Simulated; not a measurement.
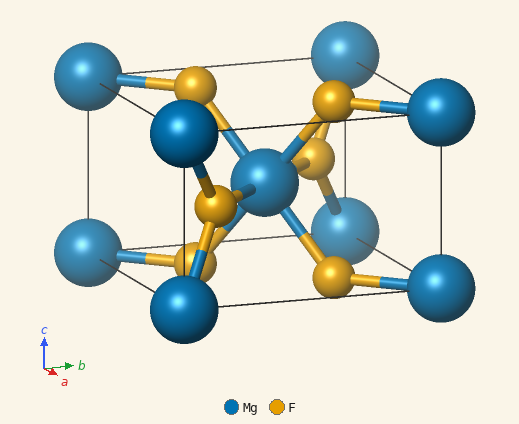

Drawn in the ball-and-stick manner and seen slightly off an axis. The simulation cell is outlined; an atom on or near a face, edge or corner is repeated at each equivalent position.

The program read this input:
```yaml
crystal:
  lattice:
    - [4.6979584702, 0.0, 0.0]
    - [0.0, 4.6979584702, 0.0]
    - [0.0, 0.0, 3.0925922753]
  atoms:
    - { symbol: Mg, position: [0.0, 0.0, 0.0] }
    - { symbol: Mg, position: [0.5, 0.5, 0.5] }
    - { symbol: F, position: [0.3035651231, 0.3035651231, 0.0] }
    - { symbol: F, position: [0.1964348769, 0.8035651231, 0.5] }
    - { symbol: F, position: [0.6964348769, 0.6964348769, 0.0] }
    - { symbol: F, position: [0.8035651231, 0.1964348769, 0.5] }
basis:
  ecutwfc: 420
  ecutrho_ratio: 4
kpoints:
  mp_grid: { grid: [6, 6, 10] }
  band_path:
    path:
      - [[0.0, 0.0, 0.0], [0.0, 0.5, 0.0], [0.5, 0.5, 0.0], [0.0, 0.0, 0.0], [0.0, 0.0, 0.5], [0.0, 0.5, 0.5], [0.5, 0.5, 0.5], [0.0, 0.0, 0.5]]
      - [[0.0, 0.5, 0.0], [0.0, 0.5, 0.5]]
      - [[0.5, 0.5, 0.0], [0.5, 0.5, 0.5]]
    npoints: 14
hamiltonian:
  xc: pbe
scf:
  occupations: { method: gaussian, width: 0.05 }
  n_extra_bands: 19
output:
  forces: true
  stress: true
  eigenvalues: true
  populations: true
  dos: { projected: true, de: 0.02, nscf_kmesh: { grid: [9, 9, 15] } }
  bader: true
  write_density: true
  write_potential: true
  elf: true
  volumetric_format: npy
```
Run as:
```sh
dft run input.yaml --threads 4 --pin off --max-ram 7168MiB --backend cpu --events-out ev --progress --plain --runs-dir out
```

Theory: DFT PBE, scalar-relativistic, plane waves, PAW. Numerical settings: plane-wave cutoff 420 eV, 6×6×10 k-mesh, Gaussian smearing of 0.05 eV, no spin polarisation.

### How charged are the atoms, by the Bader scheme?

Mg +1.78 e; F -0.89 e. The transfer is large, as in an ionic solid.

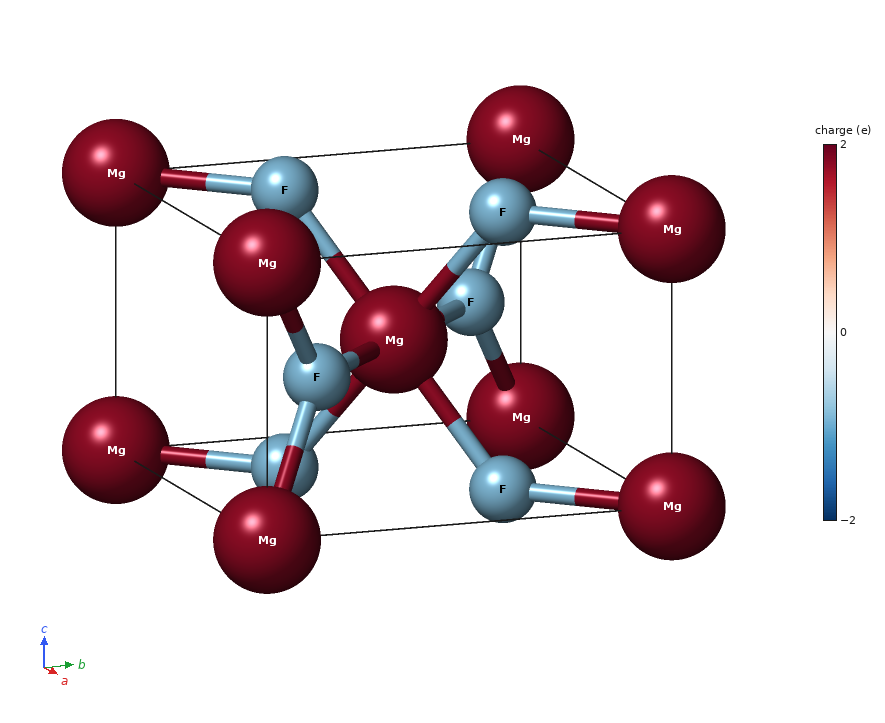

The atoms coloured by those charges.

It goes back to a structure as deposited in the Crystallography Open Database. Earlier steps of the study, as a rule a relaxation of our own, may have changed the cell and positions, so they can lie some per cent off the listed ones. An electronic-structure calculation with the program was run on it.

Time and hardware: the PBE single point behind this (6 atoms in its input) took 12 s (wall time) on 4 threads of Arm Neoverse V2, with a peak memory of 0.45 GiB. The host was shared, so the time is rough. The program was a development build.
